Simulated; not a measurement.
**InN: density, localisation and related maps**

```
In N
1.0
     3.58046    0.00000    0.00000
    -1.79023    3.10077    0.00000
     0.00000    0.00000    5.78768
In N
2 2
Cartesian
  0.0000 2.0672 5.7769
  1.7902 1.0336 2.8830
  0.0000 2.0672 2.1812
  1.7902 1.0336 5.0750
```

Space group P6₃mc.

Level of theory: DFT, PBE, PAW with the program's default frozen-core files, scalar-relativistic.

The density is the valence pseudo-density of a PAW calculation; it isn't the true density close to the nuclei.

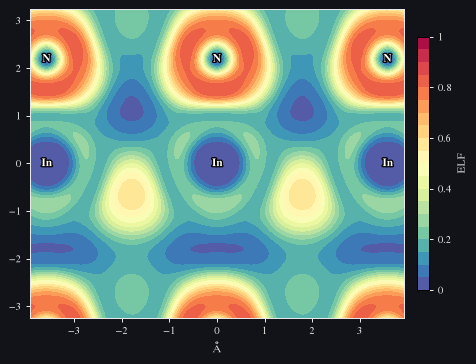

Figure 1. ELF on the (010) plane of the conventional cell.

Interpret the plot.

- The plane passes through In and N nuclei.
- In–N (2.19 Å): the ELF peaks at about 0.85 in the valence shell of N, 0.7 Å from its nucleus, and is about 0.25 at the midpoint; no shared electron pair shows on this line.

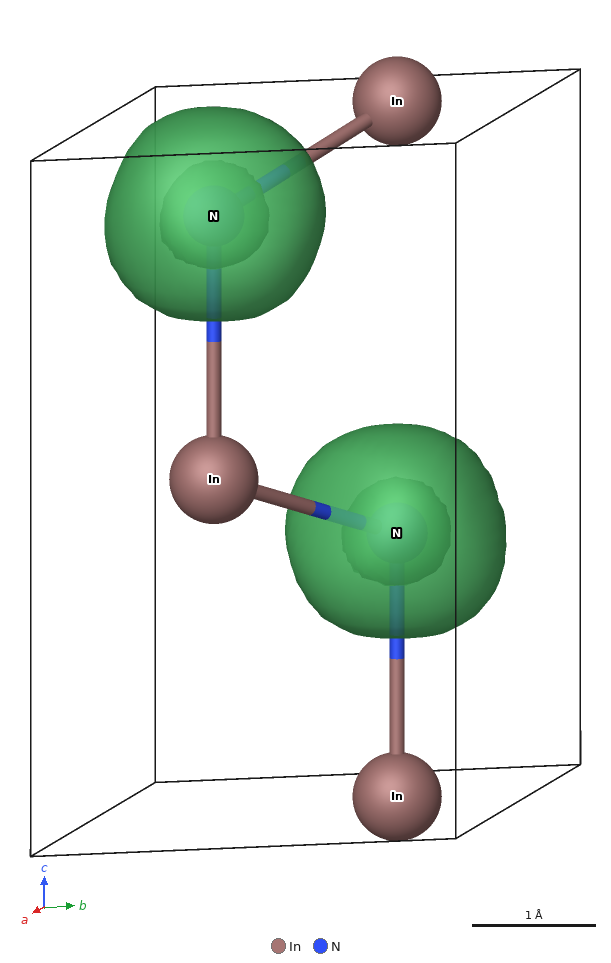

Figure 2. Isosurface of the electron localisation function at 0.7 (green), seen slightly off an axis. Only the valence region is drawn (cores and ρ < 0.01 e/Å³ removed). Sticks mark near contacts.

Where are the electrons localised?

The ELF exceeds this value in two regions wrapped around N (the valence shell of each), counted in one cell of 4 atoms. Regions shared between cells count once. Along the contacts the grid gives the following. In–N (2.18 Å): the ELF peaks at about 0.85 in the valence shell of N, 0.7 Å from its nucleus, and is about 0.25 at the midpoint: no shared electron pair shows on this line.

Run time: the run behind this (4 atoms in its input) took 20 s of wall time on 2 threads of Arm Neoverse V1, with a peak memory of 0.4 GiB. Launch command: `dft run input.yaml --threads 2 --pin off --max-ram 8192MiB --backend cpu --events-out ev --progress --plain --runs-dir out`. The host was shared, so the time is rough. The program was a development build.
